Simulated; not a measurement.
# Calculations on MnTlCl₃

Part 1: Relaxation

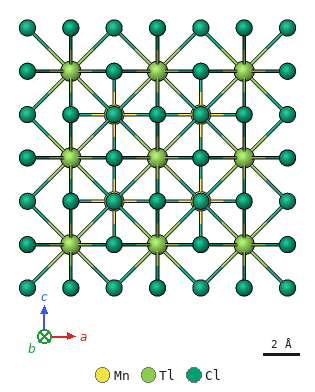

This is the input geometry for a relaxation of a crystal of MnTlCl₃ (set up in Pm-3m). A ball-and-stick model of the cell of the calculation, repeated 2 × 1 × 2 with one cell outlined, seen along the b axis.

Case: relaxed at 3 GPa.

Method: DFT PBEsol, scalar-relativistic, plane waves, PAW.

Input
```yaml
crystal:
  lattice:
    - [4.9013635308, 0.0, 0.0]
    - [0.0, 4.9013635308, 0.0]
    - [0.0, 0.0, 4.9013635308]
  atoms:
    - { symbol: Mn, position: [0.5, 0.5, 0.5], spin: 4.74 }
    - { symbol: Tl, position: [0.0, 0.0, 0.0] }
    - { symbol: Cl, position: [0.0, 0.5, 0.5] }
    - { symbol: Cl, position: [0.5, 0.5, 0.0] }
    - { symbol: Cl, position: [0.5, 0.0, 0.5] }
basis:
  ecutwfc: 420
kpoints:
  mp_grid: { grid: [6, 6, 6] }
hamiltonian:
  xc: pbesol
scf:
  occupations: { method: gaussian, width: 0.02 }
output:
  forces: true
  stress: true
  eigenvalues: true
  populations: true
magnetization:
  spin_polarized: true
relax:
  adjacent_minimum: "off"
  f_tol: 0.008
  max_steps: 50
  cell: { stress_tol: 0.08, p_target: 3.0 }
```

Command:
```bash
dft run input.yaml --threads 1 --pin off --max-ram 2560MiB --backend cpu --events-out ev --progress --plain --runs-dir out
```

Where does the relaxation end?

After 2 accepted moves (3 points after the start) the energy has risen by 54.1 meV per cell of the calculation. With the target pressure of 3 GPa, the enthalpy E + pV changes by −23.1 meV per cell of the calculation. All forces vanish by symmetry, so only the cell relaxes. The pressure goes from 1.24 to 3.03 GPa. The SCF was repeated once at an unchanged geometry on a basis and grid sized afresh for the cell, which shifted the energy by 0.5 meV per cell of the calculation at most. The atoms keep their places relative to the cell (all moves are under 0.005 Å). The drawn cell changes as follows: a = b = c 4.901 → 4.844 Å (−1.2 %); the volume changes by −3.5 %. Some distances before and after: Tl2–Cl3 3.466 → 3.425 Å, Mn1–Cl3 2.451 → 2.422 Å. The space group stays Pm-3m (No. 221). The run took 12 s on 1 thread of AMD EPYC 9R45 96-Core Processor (Zen 5), with other jobs on the host, peak memory 0.55 GiB.

After the run, drawn alike:

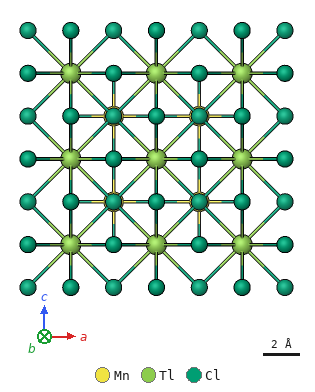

Part 2: Relaxation

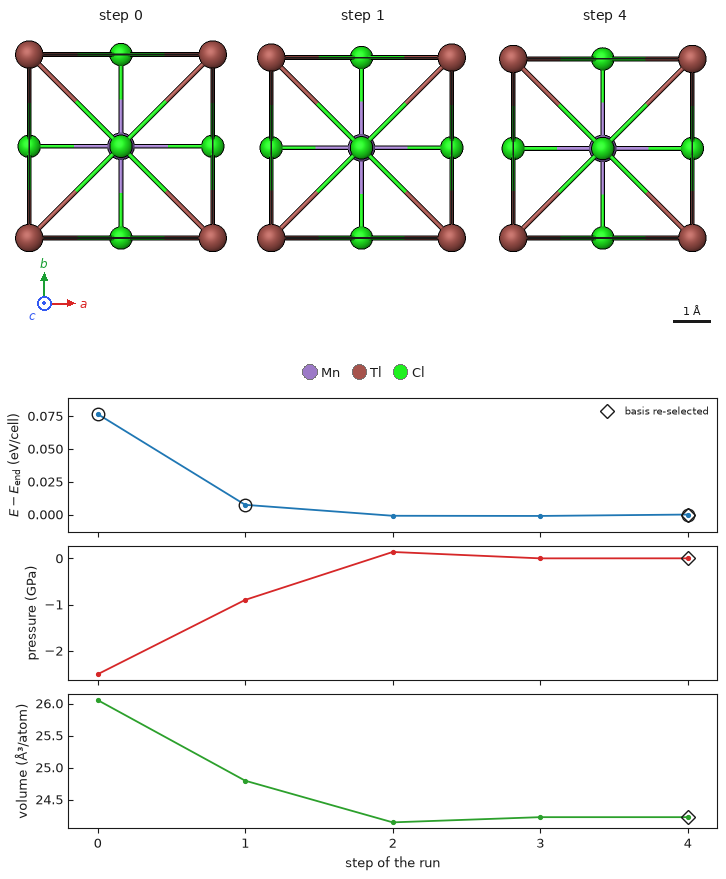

Frames of a relaxation of a crystal of MnTlCl3 (set up in Pm-3m), marked on the history of the run. A ball-and-stick model of the cell of the calculation, seen along the c axis.

Computed with DFT PBEsol, scalar-relativistic, plane waves, PAW.

The input:
```yaml
crystal:
  lattice:
    - [5.069273, 0.0, 0.0]
    - [0.0, 5.069273, 0.0]
    - [0.0, 0.0, 5.069273]
  atoms:
    - { symbol: Mn, position: [0.5, 0.5, 0.5], spin: 4.81 }
    - { symbol: Tl, position: [0.0, 0.0, 0.0] }
    - { symbol: Cl, position: [0.0, 0.5, 0.5] }
    - { symbol: Cl, position: [0.5, 0.5, 0.0] }
    - { symbol: Cl, position: [0.5, 0.0, 0.5] }
basis:
  ecutwfc: 420
kpoints:
  mp_grid: { grid: [6, 6, 6] }
hamiltonian:
  xc: pbesol
scf:
  occupations: { method: gaussian, width: 0.02 }
output:
  forces: true
  stress: true
  eigenvalues: true
  populations: true
magnetization:
  spin_polarized: true
relax:
  adjacent_minimum: "off"
  f_tol: 0.005
  max_steps: 80
  cell: { stress_tol: 0.05 }
```

Command:
```bash
dft run input.yaml --threads 1 --pin off --max-ram 2560MiB --backend cpu --events-out ev --progress --plain --runs-dir out
```

> What happens along the run?

No atom moves by more than 0.005 Å relative to the cell. The drawn cell changes as follows: a = b = c 5.069 → 4.948 Å (−2.4 %); the volume changes by −7.0 %. Some distances before and after: Tl2–Cl3 3.585 → 3.499 Å, Mn1–Cl3 2.535 → 2.474 Å. The space group stays Pm-3m (No. 221). The energy falls by 76.5 meV per cell of the calculation in 3 accepted moves (4 points after the start). All forces vanish by symmetry, so only the cell relaxes. Pressure: −2.51 GPa at the start and 0.00 GPa at the end. At 1 point the geometry stayed and the basis and grid were re-selected for the new cell (energy shift of 1.1 meV per cell of the calculation at most each time). The run took 15 s on 1 thread of AMD EPYC 9R45 96-Core Processor (Zen 5), on a shared host, peak memory 0.57 GiB. Energy changes below include the shifts from bases selected anew. From step 0 to 1: volume −4.8 %, energy −69.1 meV per cell of the calculation. From step 1 to 4: volume −2.3 %, energy −7.4 meV per cell of the calculation.

Part 3: A change

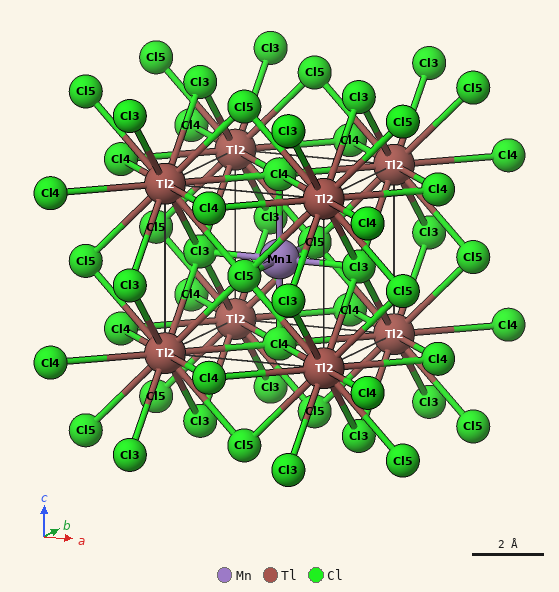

This is crystalline MnTlCl3 (set up in Pm-3m). A ball-and-stick model of the cell of the calculation, seen slightly off an axis.

All numbers below come from an electronic-structure code, DFT PBEsol, scalar-relativistic, plane waves, PAW. (plane-wave cutoff 420 eV; occupations gaussian; collinear spin) The k-mesh is chosen for each cell (6×6×6, 8×8×8). Smearing widths differ between the runs.

Now this is done to it. The crystal is put under a hydrostatic pressure of 30 GPa. Cell and atoms are relaxed at that pressure.

Predict the response.

The energy rises by 569 meV per atom. (The two runs use different k-meshes.) The pressure goes from 0.0 to 30.0 GPa. The absolute magnetisation per cell goes from 5.00 to 3.10 μB (net moment 5.00 and 3.04 μB). Cell: a = b = c 4.948 → 4.306 Å (−13.0 %). Volume −34.1 %. No atom moves by more than 0.005 Å relative to the cell. Some distances before and after: Cl–Tl 3.499 → 3.045 Å, Cl–Mn 2.474 → 2.153 Å. The space group stays Pm-3m (No. 221).

Drawn alike, the variant:

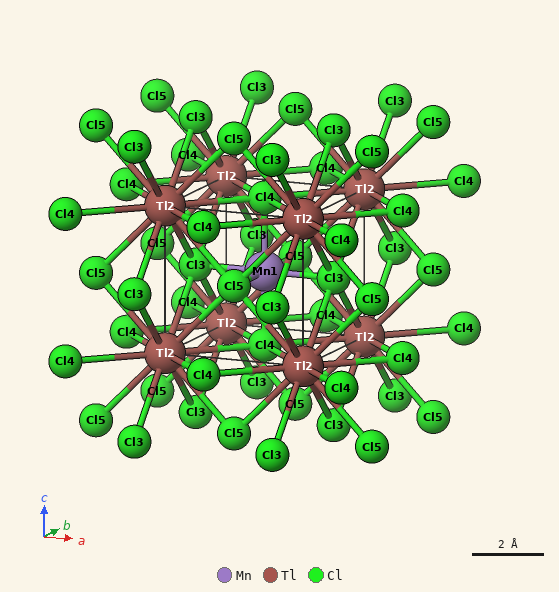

Part 4: Series

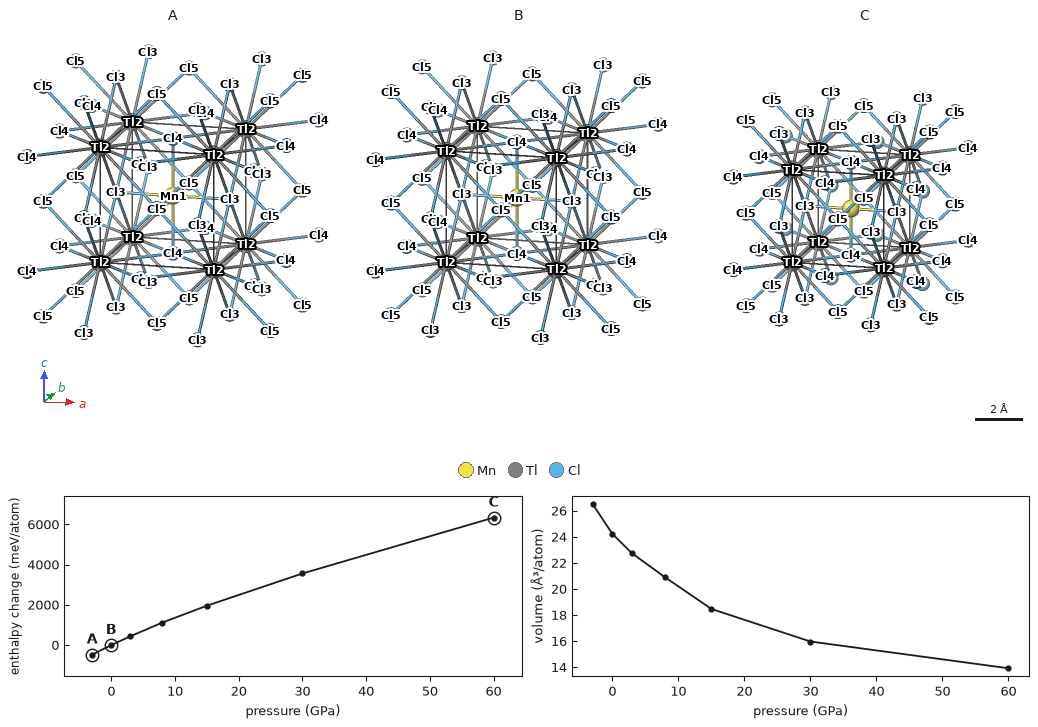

Members of a series of calculations on a crystal of MnTlCl3 (set up in Pm-3m), marked on the first curve. A ball-and-stick model of the cell of the calculation, seen slightly off an axis.

The calculation used DFT PBEsol, scalar-relativistic, plane waves, PAW. Set-up: plane-wave cutoff 420 eV; occupations gaussian; collinear spin. The k-mesh is chosen for each cell (6×6×6, 8×8×8). Smearing widths differ between the runs.

How does the crystal respond to pressure?

Answer. The structure is relaxed at several pressures. A (pressure −3.0 GPa): enthalpy change −473 meV/atom, volume 26.52 Å³ per atom. B (pressure 0.0 GPa): enthalpy change 0.0 meV/atom, volume 24.22 Å³ per atom. C (pressure 60.0 GPa): enthalpy change 6336 meV/atom, volume 13.92 Å³ per atom. The rest compares A with C. The drawn cell changes as follows: a = b = c 5.100 → 4.113 Å (−19.3 %); the volume changes by −47.5 %. Near-neighbour distances before and after: Cl–Tl 3.606 → 2.909 Å, Cl–Mn 2.550 → 2.057 Å.
